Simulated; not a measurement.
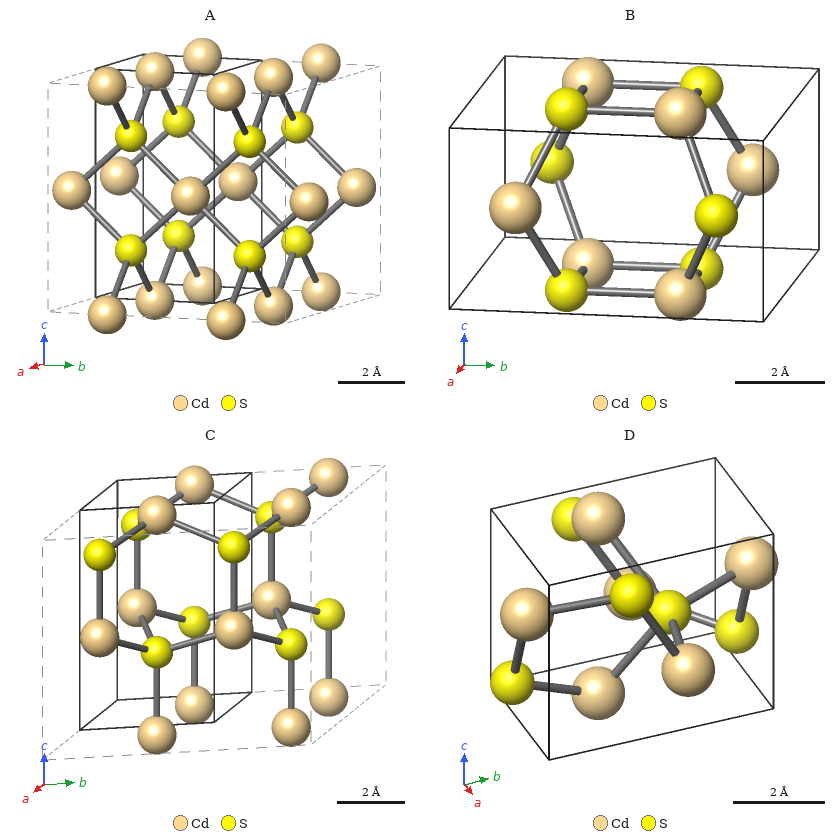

Four structures of CdS, each relaxed to rest (conventional cells in solid outline, small ones repeated, each panel with its own scale). Method: DFT PBE, scalar-relativistic, plane waves, PAW, without spin polarisation.

**What are the structures shown?**

A: 4 atoms a cell on a primitive tetragonal lattice, P4_2/mmc; B: 8 atoms a cell on a primitive tetragonal lattice, P4_2/mnm; C: wurtzite, P6_3mc; D: 6 atoms a cell on a primitive hexagonal lattice, P3_221.

**Which of these is lowest in energy, and how far above it do the others lie?**

C, then B (+29 meV/atom), D (+77 meV/atom) and A (+316 meV/atom), energies at zero smearing.

**Collect the results in a table.**

| panel | structure | E − E(lowest) (meV/atom) | volume (Å³/atom) | gap (eV) |
| --- | --- | --- | --- | --- |
| C | P6_3mc | 0 | 26.1 | 1.11 |
| B | P4_2/mnm | 29 | 27.4 | 1.20 |
| D | P3_221 | 77 | 25.2 | 0.98 |
| A | P4_2/mmc | 316 | 26.7 | metal |

Some of these may be structure types tried for this composition rather than known phases, and the most stable form need not be among them. Gaps are taken on the k-mesh, the band path or extra points of each run.

Run times: 4 timed runs behind this (inputs of 4 to 8 atoms) took 1.7 to 5.1 min of wall time each, on 1 to 4 threads of Arm Neoverse N1 or Arm Neoverse V2 (where recorded). Some hosts were shared with other jobs. The program was a development build.
